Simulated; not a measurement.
The input:

```yaml
crystal:
  lattice:
    - [3.908337, 0.0, 0.0]
    - [0.0, 3.908337, 0.0]
    - [0.0, 0.0, 3.908337]
  atoms:
    - { symbol: Cl, position: [0.0, 0.0, 0.0] }
    - { symbol: O, position: [0.5, 0.5, 0.5] }
    - { symbol: Li, position: [0.5, 0.5, 0.0] }
    - { symbol: Li, position: [0.5, 0.0, 0.5] }
    - { symbol: Li, position: [0.0, 0.5, 0.5] }
kpoints:
  mp_grid: { grid: [7, 7, 7] }
  band_path:
    path:
      - [0.0, 0.0, 0.0]
      - [0.0, 0.5, 0.0]
      - [0.5, 0.5, 0.0]
      - [0.0, 0.0, 0.0]
      - [0.5, 0.5, 0.5]
      - [0.0, 0.5, 0.0]
    npoints: 6
scf:
  occupations: { method: fermi_dirac, width: 0.05 }
hamiltonian:
  xc: lda
  pseudopotentials: { kind: all_electron, lapw: { basis_error: 0.002 } }
output:
  forces: true
  stress: true
  eigenvalues: true
```

System: cubic antiperovskite-type Li₃OCl, space group Pm-3m (No. 221), 5 atoms in the cell.

Method: LDA, all-electron LAPW, no spin polarisation, no spin-orbit coupling, 7×7×7 k mesh, Fermi-Dirac smearing of 0.05 eV.

Predict the main features of the band structure. The path is Γ–X–M–Γ–R–X.

The material is gapped. The gap along this path is 4.58 eV, from the valence-band top at M to the conduction-band bottom at Γ; the smallest direct gap, at M, is only slightly larger at 4.61 eV. At M the lowest conduction band lies only 0.03 eV higher. Two bands meet at the valence-band top at M: it is doubly degenerate (spin aside). The direct gaps are 4.61 eV at M, 5.09 eV at Γ and 7.29 eV at X.

LDA, GGA and most meta-GGA functionals understate gaps. The cell is at −5 GPa in this functional. The cell comes from a database of computed structures, and whether it is the stable form of this composition wasn't checked.

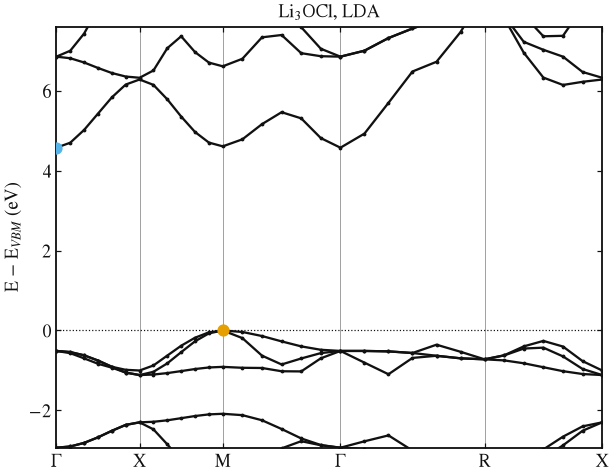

Band structure. Energies are counted from the top of the valence band. The path has few k points, so lines between them are rough.

The LDA band structure behind this (5 atoms in its input) took 2.1 s of wall time on 4 threads of Intel Xeon 6975P-C (Granite Rapids), with a peak memory of 0.31 GiB. Command: `dft run input.yaml --threads 4 --pin off --max-ram 12288MiB --backend cpu --events-out ev --progress --plain --runs-dir out`. The host was shared, and the program was a development build.
